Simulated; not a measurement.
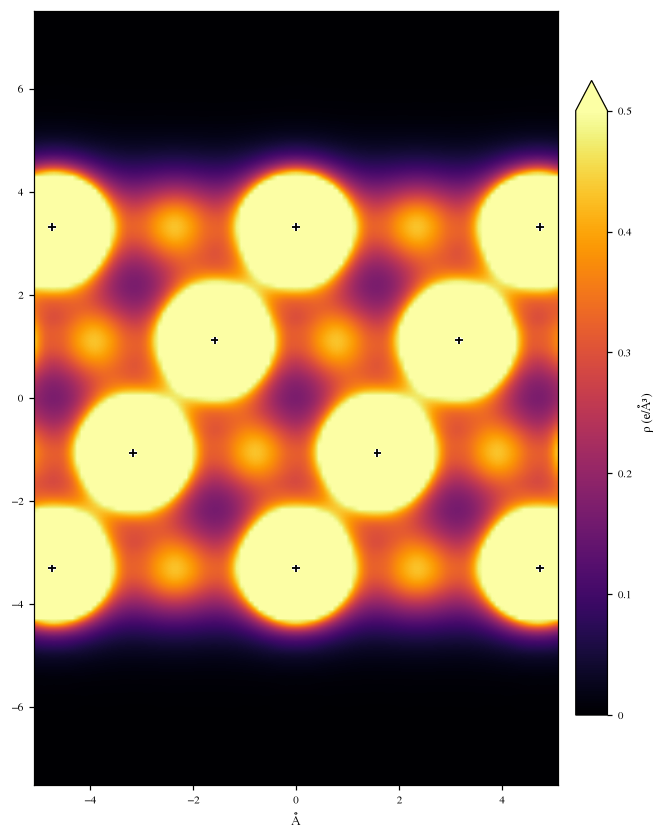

The valence pseudo-density on a plane through atoms (crosses mark nuclei in the plane).

Theory: DFT PBE, scalar-relativistic, plane waves, PAW.

Candidates:
A. Ir (slab), a = 4.74 Å, b = 4.74 Å, c = 23.70 Å, α = 90.00°, β = 90.00°, γ = 120.00°. Relaxed with some atoms or directions held in place (force components of up to 0.3 eV/Å remain); computed without spin polarisation.
B. Ir12S (slab), a = 4.74 Å, b = 4.74 Å, c = 25.70 Å, α = 90.00°, β = 90.00°, γ = 120.00°. Relaxed with some atoms or directions held in place (force components of up to 1.2 eV/Å remain); computed without spin polarisation.
C. GaAs, a = 8.13 Å, b = 8.13 Å, c = 8.13 Å, α = 60.00°, β = 60.00°, γ = 60.00°. Space group F-43m.

Question: Which candidate gave the map?

Answer: Candidate A: Ir on the (010) plane of the calculation cell, a cut from vacuum to vacuum, which holds Ir. Ir–Ir (2.70 Å): ρ is about 0.47 e/Å³ halfway.

Wall-clock times: PBE single point (16 atoms), 7.9 s on 2 threads; PBE relaxation (2 runs, 12 to 13 atoms), 30 to 31 s each on 4 threads. They ran on Intel Xeon 6975P-C (Granite Rapids). This isn't a like-for-like benchmark. The hosts were shared, and the program was a development build.
